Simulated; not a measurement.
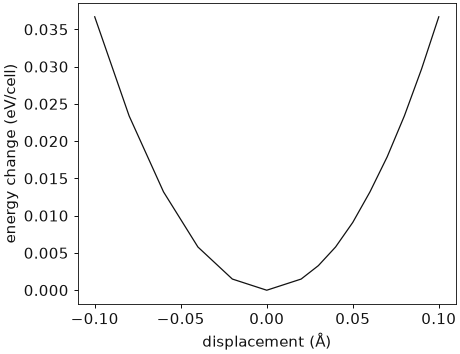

The figure shows the energy change against displacement for InGaAs₂, space group P-4m2 (No. 115).

Starting cell:
```yaml
crystal:
  lattice:
    - [4.22500, 0.00000, 0.00000]
    - [0.00000, 4.22500, 0.00000]
    - [0.00000, 0.00000, 5.96215]
  atoms:
    - { symbol: In, position: [0.00000, 0.00000, 0.50000] }
    - { symbol: Ga, position: [0.50000, 0.50000, 0.00000] }
    - { symbol: As, position: [0.50000, 0.00000, 0.76848] }
    - { symbol: As, position: [0.00000, 0.50000, 0.23153] }
```

Method: one atom of a crystal moved along a line, all else fixed, by plane-wave density functional theory with PAW datasets, free energies less that of the undisturbed cell, pressure positive in compression; scalar-relativistic. Level: r2SCAN, no spin polarisation.

wave cutoff 500 eV; k mesh 8×8×6; occupations Gaussian; smearing width 0.03 eV; k shift (0, 0, 0) (mesh steps); start as given; moved atom 3; direction (0, 1, 0) (Cartesian unit vector).

The points at displacement −0.08, −0.04, 0.02, 0.06 and 0.1 follow from computed ones by symmetry.

From this curve and the settings, what does the calculation give for the force along the direction (sum over moved atoms), pressure and gap on the k mesh at the same points?

The force along the direction (sum over moved atoms) falls from 0.74 eV/Å at displacement −0.10 Å to −0.74 eV/Å at 0.10 Å, and changes sign near 0.00 Å. The pressure goes from −2.243 GPa at displacement −0.10 Å to −2.243 GPa at 0.10 Å, not monotonically, with a low of −2.370 GPa at 0.00 Å. The gap on the k mesh stays open and runs from 0.097 eV at displacement −0.10 Å to 0.097 eV at 0.10 Å, with its least value, 0.062 eV, at 0.00 Å.

```json
{"displacement (Å)": "-0.10", "force along the direction (sum over moved atoms) (eV/Å)": "0.74", "pressure (GPa)": "-2.243", "gap on the k mesh (eV)": "0.097"}
{"displacement (Å)": "-0.08", "force along the direction (sum over moved atoms) (eV/Å)": "0.59", "pressure (GPa)": "-2.287", "gap on the k mesh (eV)": "0.087"}
{"displacement (Å)": "-0.06", "force along the direction (sum over moved atoms) (eV/Å)": "0.44", "pressure (GPa)": "-2.322", "gap on the k mesh (eV)": "0.078"}
{"displacement (Å)": "-0.04", "force along the direction (sum over moved atoms) (eV/Å)": "0.29", "pressure (GPa)": "-2.349", "gap on the k mesh (eV)": "0.070"}
{"displacement (Å)": "-0.02", "force along the direction (sum over moved atoms) (eV/Å)": "0.15", "pressure (GPa)": "-2.365", "gap on the k mesh (eV)": "0.064"}
{"displacement (Å)": "0.00", "force along the direction (sum over moved atoms) (eV/Å)": "0.00", "pressure (GPa)": "-2.370", "gap on the k mesh (eV)": "0.062"}
{"displacement (Å)": "0.02", "force along the direction (sum over moved atoms) (eV/Å)": "-0.15", "pressure (GPa)": "-2.365", "gap on the k mesh (eV)": "0.064"}
{"displacement (Å)": "0.03", "force along the direction (sum over moved atoms) (eV/Å)": "-0.22", "pressure (GPa)": "-2.358", "gap on the k mesh (eV)": "0.067"}
{"displacement (Å)": "0.04", "force along the direction (sum over moved atoms) (eV/Å)": "-0.29", "pressure (GPa)": "-2.349", "gap on the k mesh (eV)": "0.070"}
{"displacement (Å)": "0.05", "force along the direction (sum over moved atoms) (eV/Å)": "-0.37", "pressure (GPa)": "-2.337", "gap on the k mesh (eV)": "0.074"}
{"displacement (Å)": "0.06", "force along the direction (sum over moved atoms) (eV/Å)": "-0.44", "pressure (GPa)": "-2.322", "gap on the k mesh (eV)": "0.078"}
{"displacement (Å)": "0.07", "force along the direction (sum over moved atoms) (eV/Å)": "-0.51", "pressure (GPa)": "-2.306", "gap on the k mesh (eV)": "0.082"}
{"displacement (Å)": "0.08", "force along the direction (sum over moved atoms) (eV/Å)": "-0.59", "pressure (GPa)": "-2.287", "gap on the k mesh (eV)": "0.087"}
{"displacement (Å)": "0.09", "force along the direction (sum over moved atoms) (eV/Å)": "-0.66", "pressure (GPa)": "-2.266", "gap on the k mesh (eV)": "0.092"}
{"displacement (Å)": "0.10", "force along the direction (sum over moved atoms) (eV/Å)": "-0.74", "pressure (GPa)": "-2.243", "gap on the k mesh (eV)": "0.097"}
```

Caveats: reference crystal is not relaxed.

Time and hardware: 10 of the runs behind this (r2SCAN single point; inputs of 4 atoms) took 53 to 93 s of wall time each (median 54 s), on 1 to 2 threads of Arm Neoverse V1 or Intel Xeon at 2.5 GHz (Skylake/Cascade Lake). Launch command of the longest: `dft run input.yaml --threads 1 --pin off --max-ram 2560MiB --backend cpu --events-out ev --progress --plain --runs-dir out`. The hosts were shared with other jobs. The program was a development build.
